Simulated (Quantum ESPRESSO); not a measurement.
**Run report: BaTiO3, band-structure run (part 2 of 2)**

BaTiO3 (P4mm, 5 atoms in the cell); Kohn-Sham DFT of a periodic cell, LDA, GBRV 1.5 LDA, no spin polarisation (Quantum ESPRESSO 7.5); cutoff 612.26 eV, 7×7×7 k-mesh, fermi-dirac of 0.05 eV. The structure derives from an entry of the Crystallography Open Database.

Geometry of the input (Å; fractional positions):
```
3.9998  0.0000  0.0000
0.0000  3.9998  0.0000
0.0000  0.0000  4.0180
Ba 0.0000  0.0000  0.0000
Ti 0.5000  0.5000  0.4900
O  0.0000  0.5000  0.5170
O  0.5000  0.0000  0.5170
O  0.5000  0.5000  0.0190
```

**What the program printed, continued**
```
   -45.8897 -22.5159 -22.4354 -22.4354 -14.5177  -6.7612  -5.7746  -5.6225
     0.3677   0.3677   0.6558   6.0305   7.2356   7.2356   8.0714   8.0714
     8.0758   8.1105   9.3381   9.3381  11.8787  13.4933  13.4933  14.0733
    16.0083  16.8823  17.3468  18.2549

          k = 0.0000 0.1429 0.0000 (  2202 PWs)   bands (ev):

   -45.8902 -22.4678 -22.4474 -22.4370 -14.6078  -6.5753  -5.8556  -5.7994
     0.2378   0.2383   0.2917   7.3596   7.6317   7.6375   8.5053   8.5637
     8.7015   9.2911   9.5674   9.6676  11.9805  12.1572  12.2341  14.1365
    14.6226  15.3259  15.3835  17.6664

          k = 0.0000 0.1429 0.1422 (  2204 PWs)   bands (ev):

   -45.8901 -22.4773 -22.4469 -22.4366 -14.5874  -6.5571  -5.8617  -5.7920
     0.2051   0.2700   0.4002   7.1544   7.4388   7.5955   8.1305   8.3593
     8.8356   9.0276   9.4521   9.5406  12.1541  12.3426  12.4598  14.3478
    14.9262  15.6412  15.7546  17.9370

          k = 0.0000 0.1429 0.2844 (  2212 PWs)   bands (ev):

   -45.8898 -22.4984 -22.4459 -22.4357 -14.5407  -6.5879  -5.8042  -5.7619
     0.2451   0.3450   0.5232   6.5227   7.1862   7.4395   7.6412   8.0395
     8.5149   8.8600   9.2332   9.3571  12.2085  13.0048  13.0143  14.4179
    15.7300  16.3806  16.6983  18.6563

          k = 0.0000 0.1429 0.4266 (  2204 PWs)   bands (ev):

   -45.8895 -22.5152 -22.4450 -22.4350 -14.5026  -6.6668  -5.7610  -5.6667
     0.3162   0.4077   0.5764   5.9946   7.0161   7.2463   7.3131   7.8974
     8.2859   8.8897   9.0830   9.1109  12.2477  13.4844  13.4974  14.4279
    16.2610  17.0682  17.6993  18.5495

          k = 0.0000 0.2857 0.0000 (  2222 PWs)   bands (ev):

   -45.8899 -22.4696 -22.4667 -22.4361 -14.5560  -6.6780  -5.8298  -5.6867
     0.3123   0.3141   0.4831   6.6419   7.4362   7.4478   8.1411   8.2853
     8.3620   8.6240   9.2864   9.3916  12.0335  12.9025  12.9146  14.1363
    15.4277  16.1968  16.3300  18.3824

          k = 0.0000 0.2857 0.1422 (  2207 PWs)   bands (ev):

   -45.8898 -22.4762 -22.4689 -22.4357 -14.5389  -6.6098  -5.8311  -5.7093
     0.2477   0.3495   0.5143   6.5578   7.1979   7.4287   7.6227   8.0899
     8.5215   8.8292   9.1264   9.3427  12.3569  12.9167  12.9877  14.4480
    15.6768  16.4031  16.6968  18.6376

          k = 0.0000 0.2857 0.2844 (  2216 PWs)   bands (ev):

   -45.8895 -22.4970 -22.4676 -22.4347 -14.5000  -6.4851  -5.8402  -5.7165
     0.1985   0.4320   0.4868   6.2996   6.6801   7.0321   7.3890   7.7151
     8.4840   8.8371   8.9859   9.5254  12.8999  13.0517  13.2800  14.7184
    16.3973  16.9212  17.6315  18.5707

          k = 0.0000 0.2857 0.4266 (  2202 PWs)   bands (ev):

   -45.8892 -22.5136 -22.4665 -22.4340 -14.4682  -6.4397  -5.7860  -5.7191
     0.2261   0.3982   0.5015   5.9185   6.3453   6.7466   7.2701   7.5302
     8.6455   8.6550   8.9735   9.5633  12.9499  13.5075  13.6269  14.7861
    16.9504  17.5065  18.4022  18.7271

          k = 0.0000 0.4286 0.0000 (  2208 PWs)   bands (ev):

   -45.8896 -22.4872 -22.4660 -22.4353 -14.5135  -6.7949  -5.8146  -5.5401
     0.3744   0.3780   0.6342   6.0934   7.2179   7.2504   7.8832   8.0902
     8.1730   8.2943   9.1033   9.2126  12.0779  13.4280  13.4577  14.1278
    15.8846  16.9322  17.3574  18.2682

          k = 0.0000 0.4286 0.1422 (  2205 PWs)   bands (ev):

   -45.8895 -22.4865 -22.4753 -22.4349 -14.4992  -6.6988  -5.8038  -5.5849
     0.3258   0.4162   0.5555   6.0516   7.0853   7.2164   7.2191   7.9984
     8.2952   8.8571   8.9130   9.0695  12.3954  13.4350  13.4842  14.4579
    16.1397  17.1048  17.7167  18.5656

          k = 0.0000 0.4286 0.2844 (  2202 PWs)   bands (ev):

   -45.8892 -22.4959 -22.4849 -22.4340 -14.4667  -6.4635  -5.8019  -5.6764
     0.2380   0.3819   0.5055   5.9539   6.3999   6.6610   7.2107   7.6267
     8.5753   8.6592   8.9408   9.5704  13.0341  13.4505  13.6376  14.7966
    16.8762  17.5229  18.4318  18.6985

          k = 0.0000 0.4286 0.4266 (  2208 PWs)   bands (ev):

   -45.8890 -22.5123 -22.4837 -22.4333 -14.4402  -6.2399  -5.8346  -5.7438
     0.1882   0.2460   0.5808   5.7688   5.9752   6.2653   7.2022   7.3459
     8.3588   8.9908   9.1179   9.8101  13.4578  13.5169  13.8602  14.8911
    17.5001  17.8851  18.1001  19.7521

          k = 0.1429 0.1429 0.0000 (  2201 PWs)   bands (ev):

   -45.8901 -22.4674 -22.4472 -22.4466 -14.5866  -6.5684  -5.8343  -5.8063
     0.2013   0.2708   0.4012   7.1542   7.4639   7.5958   8.1549   8.3749
     8.8377   8.8448   9.5580   9.5657  12.1785  12.3097  12.4010  14.4023
    14.9037  15.6912  15.7067  17.9353

          k = 0.1429 0.1429 0.1422 (  2208 PWs)   bands (ev):

   -45.8899 -22.4768 -22.4467 -22.4462 -14.5674  -6.5332  -5.8490  -5.7939
     0.1980   0.2043   0.5292   6.9486   7.4026   7.4231   8.0550   8.0727
     8.6130   8.9982   9.4286   9.4580  12.3832  12.5012  12.5115  14.8991
    14.9321  15.9715  16.0211  17.9635

          k = 0.1429 0.1429 0.2844 (  2200 PWs)   bands (ev):

   -45.8896 -22.4978 -22.4456 -22.4452 -14.5236  -6.5207  -5.8051  -5.7654
     0.1890   0.2371   0.6249   6.4367   7.0325   7.3017   7.6542   7.7746
     8.3964   8.9866   9.2315   9.2627  12.4746  13.0314  13.0638  14.8893
    15.8429  16.6171  16.9008  18.3592

          k = 0.1429 0.1429 0.4266 (  2212 PWs)   bands (ev):

   -45.8894 -22.5145 -22.4447 -22.4444 -14.4878  -6.5716  -5.7423  -5.6972
     0.1800   0.3893   0.5644   5.9694   6.8301   7.2016   7.2607   7.6448
     8.5217   8.8727   9.0196   9.0634  12.5231  13.4934  13.5259  14.8768
    16.4064  17.2618  17.7873  18.8395

          k = 0.1429 0.2857 0.0000 (  2214 PWs)   bands (ev):

   -45.8897 -22.4690 -22.4663 -22.4458 -14.5382  -6.6179  -5.8111  -5.7190
     0.2416   0.3477   0.5171   6.5531   7.2254   7.4514   7.6534   8.0672
     8.3969   8.7684   9.2450   9.3923  12.2776  12.9234  12.9820  14.4648
    15.6886  16.4265  16.6715  18.6091

          k = 0.1429 0.2857 0.1422 (  2208 PWs)   bands (ev):

   -45.8896 -22.4757 -22.4683 -22.4454 -14.5218  -6.5448  -5.8083  -5.7340
     0.1945   0.2296   0.6224   6.4567   7.0719   7.3111   7.6733   7.7644
     8.2824   8.9839   9.1875   9.3099  12.5385  12.9952  13.0333  14.9134
    15.7972  16.6489  16.8837  18.3513

          k = 0.1429 0.2857 0.2844 (  2214 PWs)   bands (ev):

   -45.8893 -22.4965 -22.4671 -22.4444 -14.4846  -6.4044  -5.8177  -5.7209
     0.1184   0.1512   0.6322   6.2268   6.6935   6.9798   7.4162   7.6469
     8.0377   8.9837   9.1892   9.4587  13.0305  13.1389  13.3295  15.3171
    16.3866  17.1301  17.6170  18.3292

          k = 0.1429 0.2857 0.4266 (  2209 PWs)   bands (ev):

   -45.8891 -22.5130 -22.4661 -22.4436 -14.4543  -6.3430  -5.7700  -5.7059
     0.0551   0.2137   0.5084   5.9149   6.4106   6.7695   7.2491   7.5358
     8.1186   8.9421   9.1107   9.5356  13.1089  13.5556  13.6731  15.3698
    16.9473  17.6801  18.2462  18.4791

          k = 0.1429 0.4286 0.0000 (  2208 PWs)   bands (ev):

   -45.8895 -22.4865 -22.4656 -22.4449 -14.4985  -6.7033  -5.7961  -5.5855
     0.3165   0.4176   0.5556   6.0479   7.1090   7.2404   7.2565   7.9181
     8.2678   8.6828   9.0368   9.1870  12.3195  13.4493  13.4748  14.4560
    16.1650  17.1151  17.7047  18.5688

          k = 0.1429 0.4286 0.1422 (  2210 PWs)   bands (ev):

   -45.8894 -22.4858 -22.4748 -22.4445 -14.4845  -6.6066  -5.7818  -5.6151
     0.1873   0.3793   0.5593   6.0144   6.9103   7.1886   7.2267   7.6417
     8.3694   8.8904   8.9943   9.0730  12.5869  13.4798  13.5118  14.8939
    16.3044  17.2994  17.7942  18.8337

          k = 0.1429 0.4286 0.2844 (  2209 PWs)   bands (ev):

   -45.8891 -22.4954 -22.4844 -22.4435 -14.4528  -6.3696  -5.7716  -5.6742
     0.0687   0.1949   0.5107   5.9401   6.4919   6.6880   7.2237   7.5711
     8.0548   8.9360   9.1094   9.5377  13.1484  13.5326  13.6810  15.3820
    16.8801  17.6941  18.2790  18.4174

          k = 0.1429 0.4286 0.4266 (  2209 PWs)   bands (ev):

   -45.8888 -22.5118 -22.4832 -22.4428 -14.4270  -6.1416  -5.8020  -5.7155
     0.0449   0.0689   0.3941   5.7700   6.2101   6.3345   7.2611   7.4276
     7.8835   9.1207   9.2347   9.8115  13.5639  13.5972  13.9059  15.4802
    17.4721  17.7709  18.2212  18.9959

          k = 0.2857 0.2857 0.0000 (  2213 PWs)   bands (ev):

   -45.8894 -22.4682 -22.4671 -22.4652 -14.4975  -6.5158  -5.7891  -5.7297
     0.1882   0.4195   0.4940   6.2974   6.8012   6.9648   7.4186   7.7423
     8.2753   8.9358   8.9460   9.5846  12.8452  13.0251  13.2806  14.7101
    16.4092  16.9507  17.6121  18.5636

          k = 0.2857 0.2857 0.1422 (  2218 PWs)   bands (ev):

   -45.8893 -22.4747 -22.4673 -22.4667 -14.4829  -6.4295  -5.7656  -5.7429
     0.1100   0.1512   0.6300   6.2273   6.7911   6.9318   7.4348   7.6618
     7.9452   8.9909   9.1202   9.5281  13.0184  13.1313  13.3262  15.2841
    16.3997  17.1499  17.6055  18.3258

          k = 0.2857 0.2857 0.2844 (  2216 PWs)   bands (ev):

   -45.8890 -22.4953 -22.4662 -22.4656 -14.4497  -6.2402  -5.7634  -5.7112
    -0.0644  -0.0519   0.5288   6.1354   6.7088   6.7741   7.1875   7.5643
     7.5749   9.2862   9.3062   9.4957  13.3879  13.4293  13.4617  16.3384
    16.3654  17.6766  17.6843  18.0729

          k = 0.2857 0.2857 0.4266 (  2221 PWs)   bands (ev):

   -45.8888 -22.5117 -22.4652 -22.4647 -14.4227  -6.1129  -5.7493  -5.6659
    -0.2032  -0.0539   0.2866   5.8882   6.5148   6.7670   6.9098   7.5521
     7.6824   9.2636   9.4493   9.5691  13.4944  13.7513  13.7830  16.3185
    16.9808  17.8908  17.9880  18.1517

          k = 0.2857 0.4286 0.0000 (  2203 PWs)   bands (ev):

   -45.8892 -22.4849 -22.4666 -22.4645 -14.4644  -6.4849  -5.7687  -5.6801
     0.2203   0.3736   0.5081   5.9466   6.4538   6.6609   7.2731   7.5960
     8.4326   8.6981   8.9351   9.6374  12.9475  13.4711  13.6350  14.7427
    16.9294  17.5444  18.4389  18.6664

          k = 0.2857 0.4286 0.1422 (  2210 PWs)   bands (ev):

   -45.8890 -22.4843 -22.4739 -22.4660 -14.4512  -6.3869  -5.7441  -5.6788
     0.0570   0.1942   0.5080   5.9358   6.5285   6.6920   7.2629   7.5530
     8.0322   8.9053   9.0415   9.6115  13.1184  13.5516  13.6754  15.3122
    16.9310  17.7056  18.3071  18.3961

          k = 0.2857 0.4286 0.2844 (  2213 PWs)   bands (ev):

   -45.8887 -22.4943 -22.4830 -22.4649 -14.4213  -6.1484  -5.7048  -5.6708
    -0.1952  -0.0704   0.2881   5.9062   6.5857   6.7395   6.8819   7.5487
     7.6496   9.1962   9.4583   9.6121  13.5065  13.7507  13.7879  16.2845
    16.9902  17.8579  17.9666  18.1730

          k = 0.2857 0.4286 0.4266 (  2227 PWs)   bands (ev):

   -45.8885 -22.5106 -22.4820 -22.4641 -14.3970  -5.9135  -5.7229  -5.6502
    -0.2852  -0.2423  -0.0073   5.7438   6.2523   6.7457   6.9532   7.5375
     7.5869   9.4667   9.5535   9.8251  13.8306  13.8503  14.0107  16.5000
    17.2841  17.5116  17.8093  18.0412

          k = 0.4286 0.4286 0.0000 (  2208 PWs)   bands (ev):

   -45.8889 -22.4837 -22.4835 -22.4639 -14.4365  -6.2932  -5.7728  -5.7399
     0.1754   0.2263   0.5795   5.7650   6.0294   6.2642   7.2849   7.3244
     8.3169   8.9292   9.0442   9.8874  13.4585  13.4960  13.8704  14.7822
    17.5384  17.8848  18.1317  19.7624

          k = 0.4286 0.4286 0.1422 (  2209 PWs)   bands (ev):

   -45.8888 -22.4832 -22.4830 -22.4730 -14.4240  -6.1941  -5.7405  -5.7143
     0.0393   0.0509   0.3926   5.7690   6.2661   6.3291   7.3430   7.4085
     7.8259   9.0555   9.1593   9.8906  13.5739  13.6009  13.9127  15.3611
    17.5319  17.7764  18.2535  18.9684

          k = 0.4286 0.4286 0.2844 (  2230 PWs)   bands (ev):

   -45.8885 -22.4934 -22.4820 -22.4819 -14.3956  -5.9576  -5.6649  -5.6595
    -0.2826  -0.2538  -0.0080   5.7470   6.2716   6.7489   6.9702   7.5326
     7.5672   9.4244   9.4868   9.9032  13.8471  13.8551  14.0116  16.3802
    17.4614  17.5821  17.7854  17.8743

          k = 0.4286 0.4286 0.4266 (  2242 PWs)   bands (ev):

   -45.8883 -22.5096 -22.4811 -22.4810 -14.3726  -5.7358  -5.6352  -5.6007
    -0.4790  -0.4695  -0.3505   5.6038   6.2532   6.2767   7.4000   7.5822
     7.5994   9.7883   9.8176   9.9125  14.0864  14.0956  14.1047  16.7217
    16.9466  17.0723  17.6025  17.8016

     the Fermi energy is    10.8894 ev

!    total energy              =    -287.20476142 Ry
     estimated scf accuracy    <          2.9E-10 Ry
     smearing contrib. (-TS)   =      -0.00000000 Ry
     internal energy E=F+TS    =    -287.20476142 Ry

     The total energy is F=E-TS. E is the sum of the following terms:
     one-electron contribution =     -72.72722688 Ry
     hartree contribution      =      59.85919026 Ry
     xc contribution           =     -67.33676434 Ry
     ewald contribution        =    -206.99996046 Ry

     convergence has been achieved in  11 iterations

     negative rho (up, down):  9.003E-02 0.000E+00

     Forces acting on atoms (cartesian axes, Ry/au):

     atom    1 type  1   force =     0.00000000    0.00000000    0.00108578
     atom    2 type  2   force =     0.00000000    0.00000000   -0.00708251
     atom    3 type  3   force =     0.00000000    0.00000000   -0.00465210
     atom    4 type  3   force =     0.00000000    0.00000000   -0.00465210
     atom    5 type  3   force =     0.00000000    0.00000000    0.01530092

     Total force =     0.018131     Total SCF correction =     0.000004

     Computing stress (Cartesian axis) and pressure

     negative rho (up, down):  9.003E-02 0.000E+00
          total   stress  (Ry/bohr**3)                   (kbar)     P=      -73.44
  -0.00052008   0.00000000   0.00000000          -76.51        0.00        0.00
   0.00000000  -0.00052008   0.00000000            0.00      -76.51        0.00
   0.00000000   0.00000000  -0.00045750            0.00        0.00      -67.30

=------------------------------------------------------------------------------=
   JOB DONE.
=------------------------------------------------------------------------------=
```

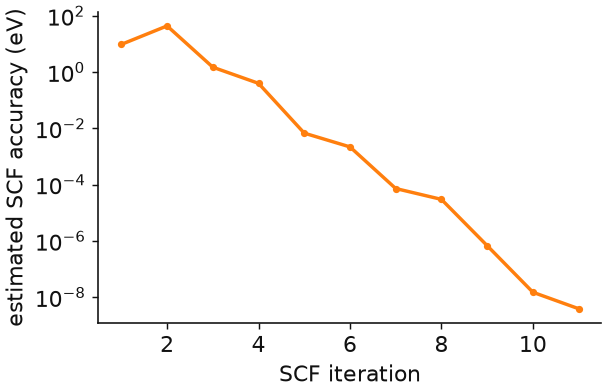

Convergence of the self-consistent field: estimated SCF accuracy against the iteration. The field takes 11 iterations in all.

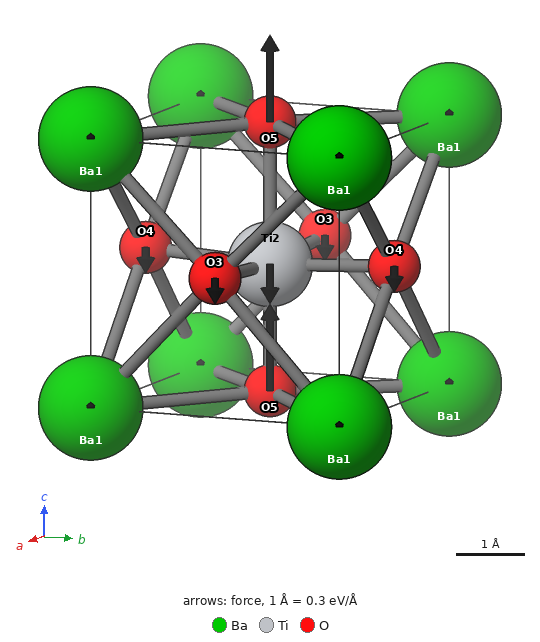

Forces on the atoms as black arrows (ball-and-stick view of the cell of the calculation, seen slightly off an axis; atoms are numbered from 1 in the order of the input). The largest act on O5 (0.39 eV/Å); Ti2 (0.18 eV/Å); O3, O4 (0.12 eV/Å). The geometry is not a stationary point of this energy.

**Summary**

```tsv
quantity	value
outcome	converged
space group (tolerance 0.01 Å)	P4mm (99)
electrons treated	40
free energy	−3907.6198 eV
Fermi energy	10.889 eV
gap on the k-point mesh	1.83 eV
gap on the band path	1.74 eV
pressure	−7.34 GPa
largest force (length of the vector)	0.393 eV/Å
wall time	1.8 min
peak memory	0.39 GiB
```

**Remarks**

Notes on the run: negative rho. The cell is under a tension of 7.3 GPa at this level, so it is not at its equilibrium volume.

Hardware used: one thread of Arm Neoverse V1. The host was shared with other jobs.
